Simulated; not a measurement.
Here is a crystal structure:

```yaml
crystal:
  lattice:
    - [3.17906, 0.00000, 0.00000]
    - [0.00000, 3.17906, 0.00000]
    - [0.00000, 0.00000, 3.17906]
  atoms:
    - { symbol: Ti, position: [0.00000, 0.00000, 0.00000] }
    - { symbol: Al, position: [0.48379, 0.53778, 0.44239] }
```

Say what kind of structure these coordinates give.

Answer. The solid is TiAl. Space group: P1, with no symmetry beyond the lattice. It is a distorted form of a primitive cubic structure, space group Pm-3m (No. 221) within 0.45 Å: caesium chloride (CsCl, B2) type. It has 2 atoms to the cell (1 Ti, 1 Al).

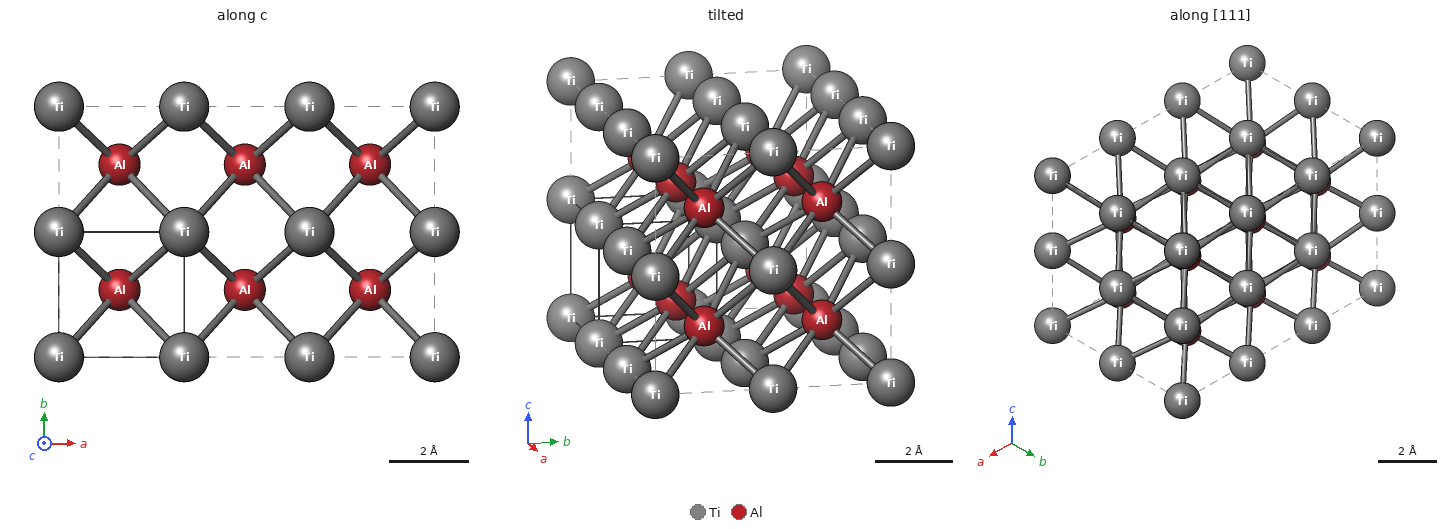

Crystal structure, ball-and-stick style, seen along the c axis, slightly off an axis and along [111]. One unit cell is drawn solid; the view covers 3×2×2 cells. Colours: titanium grey, aluminium red.

Provenance: a structure listed in the Materials Project. The cell was then strained or its atoms displaced on purpose. The program was used for an electronic-structure calculation on it.

At this level of theory the cell isn't at rest (force components up to 1.2 eV/Å), so its distances can differ from those at equilibrium, the more so the softer the solid.

The PBEsol single point behind this (2 atoms in its input) needed 45 s on one thread (processor not recorded). The program was a development build.
